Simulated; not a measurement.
System: Os (space group P6_3/mmc).

Calculation: third-order Birch-Murnaghan fit to density functional energies at scaled volumes of the given relaxed cell, shape and atoms relaxed at each volume (as far as symmetry leaves them free); energies count from the fitted minimum; plane waves with PAW datasets, Γ-centred k mesh. All runs: no spin polarisation.

k mesh 18×18×10; occupations Gaussian; smearing width 0.1 eV.

Settings that differ: r2SCAN: wave cutoff 500 eV; PBE: wave cutoff 420 eV.

Predict the pressure against volume, with one curve for each functional. The cases: r2SCAN; PBE.

The fitted equilibrium volumes, smallest first, are r2SCAN 14.01, PBE 14.28 Å³/atom. The fitted bulk moduli, smallest first, are PBE 397, r2SCAN 428 GPa. For r2SCAN, the pressure falls from 30.62 GPa at volume 13.173 Å³/atom to −21.67 GPa at 14.855 Å³/atom, and changes sign near 14.01 Å³/atom. For PBE, the pressure falls from 68.77 GPa at volume 12.563 Å³/atom to −30.01 GPa at 15.704 Å³/atom, and changes sign near 14.28 Å³/atom.

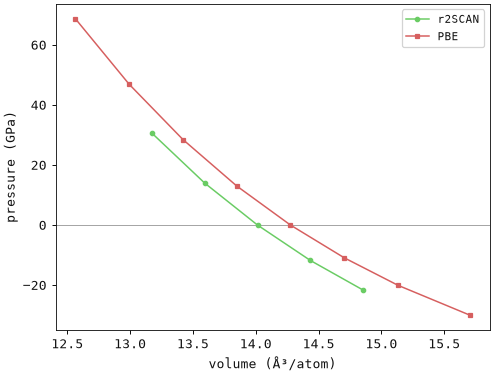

Keep in mind: far from the equilibrium volume (PBE).

Timing: 13 of the runs behind this (inputs of 2 atoms) took 16 to 48 s of wall time each (median 19 s), on one thread of Arm Neoverse V2 or Intel Xeon Platinum 8488C (Sapphire Rapids). The hosts were shared, so the times are rough. The program was a development build.
